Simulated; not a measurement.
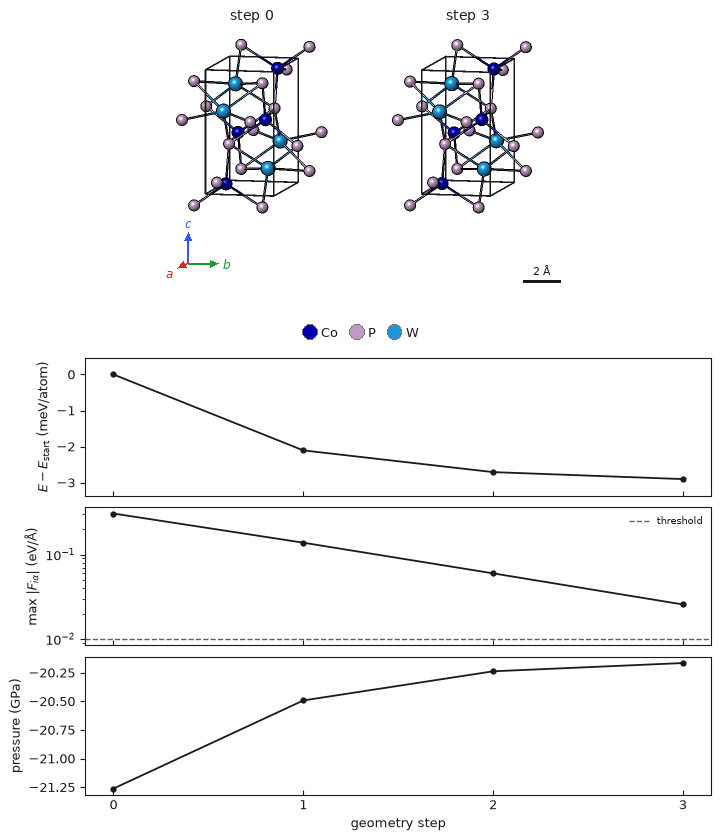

First and last geometry of a relaxation of crystalline CoPW (set up in Pnma), with the history of the run. The picture is a ball-and-stick view of the cell of the calculation, seen slightly off an axis.

Case: volume × 1.10, shape and atoms relaxed.

Level of theory: DFT PBE, scalar-relativistic, plane waves, PAW.

The input:
```yaml
crystal:
  lattice:
    - [5.9669272917, 0.0, 0.0]
    - [0.0, 3.8866861599, 0.0]
    - [0.0, 0.0, 6.9507351957]
  atoms:
    - { symbol: Co, position: [0.8604416978, 0.25, 0.0706391611] }
    - { symbol: Co, position: [0.3604416978, 0.25, 0.4293608389] }
    - { symbol: Co, position: [0.1395583022, 0.75, 0.9293608389] }
    - { symbol: Co, position: [0.6395583022, 0.75, 0.5706391611] }
    - { symbol: P, position: [0.232625779, 0.25, 0.1212842313] }
    - { symbol: P, position: [0.732625779, 0.25, 0.3787157687] }
    - { symbol: P, position: [0.767374221, 0.75, 0.8787157687] }
    - { symbol: P, position: [0.267374221, 0.75, 0.6212842313] }
    - { symbol: W, position: [0.9665573011, 0.25, 0.6673233853] }
    - { symbol: W, position: [0.4665573011, 0.25, 0.8326766147] }
    - { symbol: W, position: [0.0334426989, 0.75, 0.3326766147] }
    - { symbol: W, position: [0.5334426989, 0.75, 0.1673233853] }
basis:
  ecutwfc: 420
kpoints:
  mp_grid: { grid: [6, 10, 6] }
hamiltonian:
  xc: pbe
scf:
  occupations: { method: gaussian, width: 0.1 }
output:
  forces: true
  stress: true
  eigenvalues: true
relax:
  adjacent_minimum: "off"
  f_tol: 0.01
  max_steps: 30
  cell: { stress_tol: 0.1, fix: [volume] }
```

Command:
```bash
dft run input.yaml --threads 2 --pin off --max-ram 5120MiB --backend cpu --events-out ev --progress --plain --runs-dir out
```

### Did the run converge, and what did it change?

The run was cut off at its time limit before it had confirmed the relaxation, so the last structure need not be the relaxed one. The energy falls by 2.9 meV per atom in 3 geometry steps. Largest force component: 0.31 eV/Å at the start, 0.026 eV/Å at the end. Pressure: −21.26 GPa at the start and −20.17 GPa at the end. The largest moves relative to the cell, 0.030 Å, are those of W9, W10, W11 and W12. W11 goes along [2 0 3]. By element the largest moves are W 0.030 Å, Co 0.023 Å, P 0.006 Å. The drawn cell changes at constant volume: a 5.967 → 5.957 Å (−0.2 %), b 3.887 → 3.907 Å (+0.5 %), c 6.951 → 6.926 Å (−0.3 %). Among the contacts that change: P5–W10 2.444 → 2.409 Å, W10–W12 3.057 → 3.024 Å, Co1–W9 2.874 → 2.899 Å, Co1–P6 2.273 → 2.249 Å. The space group stays Pnma (No. 62).

Cost: the PBE fixed-volume relaxation behind this (12 atoms in its input) was stopped at its time limit after 2.5 min of wall time on 2 threads of Arm Neoverse V2. The host was shared, so the time is rough. The program was a development build.
